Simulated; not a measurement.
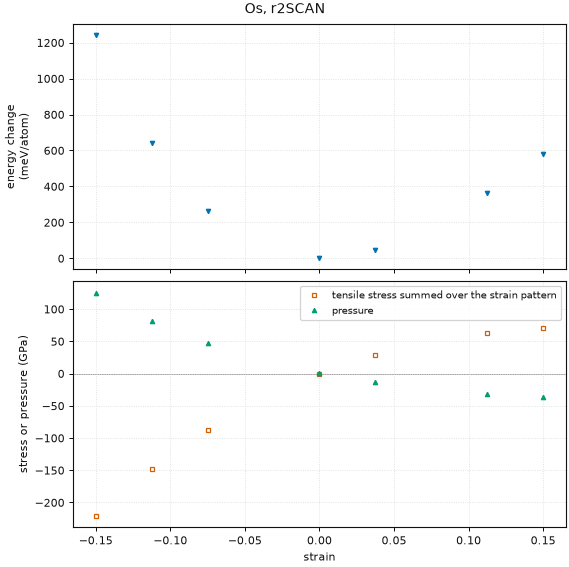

Figure. Energy change, tensile stress summed over the strain pattern and pressure against strain for Os, space group P6_3/mmc (No. 194).

The energy rises on both sides of the starting structure, which is therefore the lowest of these points. The energy change is 1242 meV/atom at strain −0.1500 and 580 meV/atom at 0.1500; the lowest computed point is at strain 0.0000 (0 meV/atom). The tensile stress summed over the strain pattern rises from −221 GPa at strain −0.1500 to 70 GPa at 0.1500, and changes sign near 0.000. The pressure falls from 126 GPa at strain −0.1500 to −36 GPa at 0.1500, and changes sign near 0.003. The slope of stress against strain at the start, which at zero pressure is the clamped-ion constant C33, is 888 GPa.

Calculation: homogeneous strain of a crystal along one Voigt pattern with engineering shear, fractional coordinates fixed, by plane-wave density functional theory with PAW datasets, free energies less that of the undisturbed cell, pressure positive in compression; scalar-relativistic. Level: r2SCAN, no spin polarisation.

| setting | value |
| --- | --- |
| wave cutoff | 500 eV |
| k mesh | 21×21×12 |
| occupations | Gaussian |
| smearing width | 0.15 eV |
| k shift | (0, 0, 0) (mesh steps) |
| start | as given |
| strain pattern | (0, 0, 1, 0, 0, 0) (xx yy zz yz xz xy with engineering shear) |

Structure:
```yaml
crystal:
  lattice:
    - [2.73410, 0.00000, 0.00000]
    - [-1.36705, 2.36780, 0.00000]
    - [0.00000, 0.00000, 4.31970]
  atoms:
    - { symbol: Os, position: [0.33333, 0.66667, 0.25000] }
    - { symbol: Os, position: [0.66667, 0.33333, 0.75000] }
```

Note: reference crystal is not relaxed.

Timing: 7 of the runs behind this (r2SCAN single point; inputs of 2 atoms) took 10 to 13 s of wall time each (median 11 s), on one thread (processor not recorded). The program was a development build.
